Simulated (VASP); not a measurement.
System: Al2O3, space group P-3m1, 5 atoms in the cell; a = 3.017 Å, c = 7.575 Å (hexagonal axes). Starting point: LDA, VASP PAW LDA potentials, release 64 (Al_GW, O_GW), no spin polarisation, no spin-orbit coupling, 6×6×2 k mesh, 500 eV cutoff, Gaussian smearing of 0.01 eV (VASP). Many-body step: G0W0 with GW iterations 1, cutoff of the response function 150 eV, frequency points 50 and empty bands 249.

In LDA the smallest gap over these k points is 2.21 eV, with direct gaps of 2.21 eV at Γ, 3.15 eV at A and 4.92 eV at M.

> What does G0W0 give?

Over the k points that were corrected, the smallest gap goes from 2.21 eV in LDA (direct at Γ) to 4.66 eV in G0W0 (direct at Γ), a change of +2.45 eV (+111 %). Counted from the valence top, the lowest empty level moves by +2.45 eV at Γ, +2.55 eV at A and +2.50 eV at M; over the 14 points that were corrected the shifts run from +2.45 to +2.78 eV: a spread of 0.33 eV on a mean of 2.63 eV, so one scissor shift describes this level only roughly. The top filled level also moves against the valence top, by −0.15 eV at H. The quasiparticle weight (renormalisation factor) lies between 0.75 and 0.83 for the top filled and first empty levels.

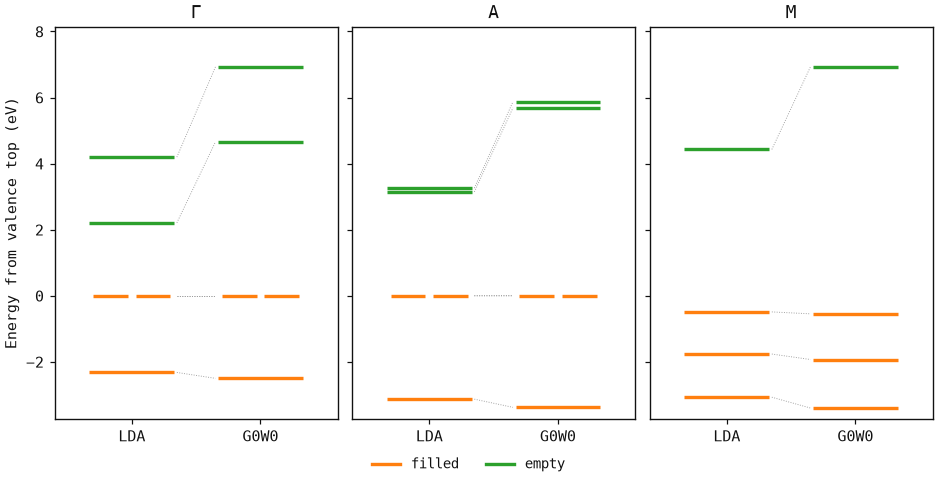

Levels at Γ, A and M in LDA and in G0W0, each set counted from its own valence top. Degenerate partners of corrected states are drawn at the same energy.

| k point | LDA direct gap (eV) | G0W0 direct gap (eV) |
| --- | --- | --- |
| Γ | 2.21 | 4.66 |
| A | 3.15 | 5.69 |
| M | 4.92 | 7.48 |

Bands, screening cutoff and mesh are small and nothing is extrapolated, so the quasiparticle values aren't converged. The usual form of Al2O3 is corundum.

Time and hardware: the VASP run behind this (5 atoms in its input) needed 8.2 min of wall time on 4 MPI ranks of Intel Xeon Platinum 8488C (Sapphire Rapids). Launch command: `mpirun -np 4 vasp_std > vasp.out`. The host was shared with other jobs.
